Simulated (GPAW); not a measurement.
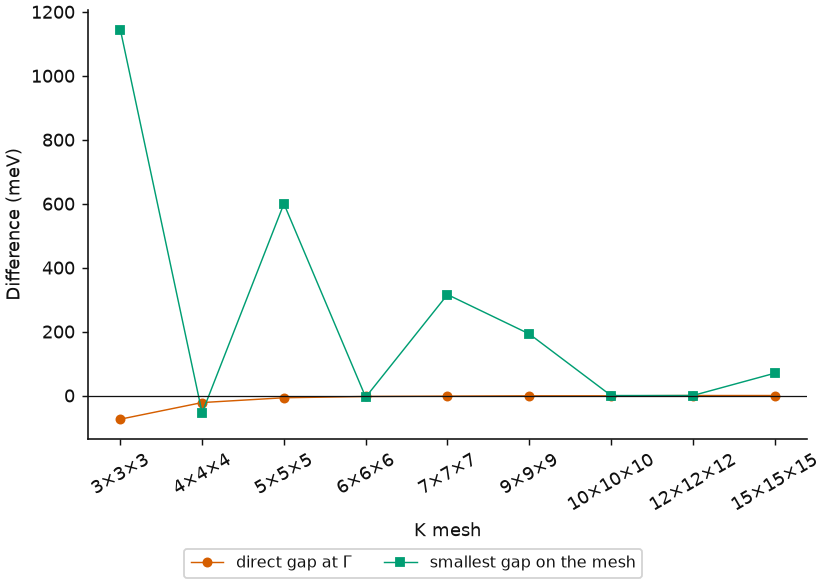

Gaps of rocksalt AlN, space group Fm-3m, 2 atoms in the primitive cell (cubic a = 4.069 Å) as the k mesh is raised, all else fixed. The plot shows differences from the last run, and for the smallest gap from the finest mesh that holds both band edges. The cell is at −10 GPa in LDA. Method: LDA, the program's PAW data sets (release 1.2.1) made for this functional, no spin polarisation, no spin-orbit coupling, 800 eV cutoff, Fermi-Dirac smearing of 0.05 eV (GPAW).

Which k mesh is enough for 10 meV?

The direct gap at Γ starts −74 meV from the last run and stays within 10 meV of it from 5×5×5 on. The smallest gap needs the band edges (Γ and X) on the mesh. The meshes that have them give 4.210 eV (4×4×4), 4.259 eV (6×6×6), 4.264 eV (10×10×10) and 4.264 eV (12×12×12), the last being the best value; the others give 5.409 eV (3×3×3), 4.864 eV (5×5×5), 4.580 eV (7×7×7), 4.457 eV (9×9×9) and 4.334 eV (15×15×15).

| k mesh | direct gap at Γ (eV) | smallest gap on the mesh (eV) |
| --- | --- | --- |
| 3×3×3 | 5.409 | 5.409 |
| 4×4×4 | 5.461 | 4.210 |
| 5×5×5 | 5.476 | 4.864 |
| 6×6×6 | 5.480 | 4.259 |
| 7×7×7 | 5.481 | 4.580 |
| 9×9×9 | 5.482 | 4.457 |
| 10×10×10 | 5.482 | 4.264 |
| 12×12×12 | 5.483 | 4.264 |
| 15×15×15 | 5.483 | 4.334 |

LDA, GGA and most meta-GGA functionals understate gaps. The usual form of AlN is wurtzite.

Run times: 9 timed runs behind this took 1.9 to 15 s of wall time each (median 3.7 s), on one thread of Arm Neoverse V2. The hosts were shared with other jobs.
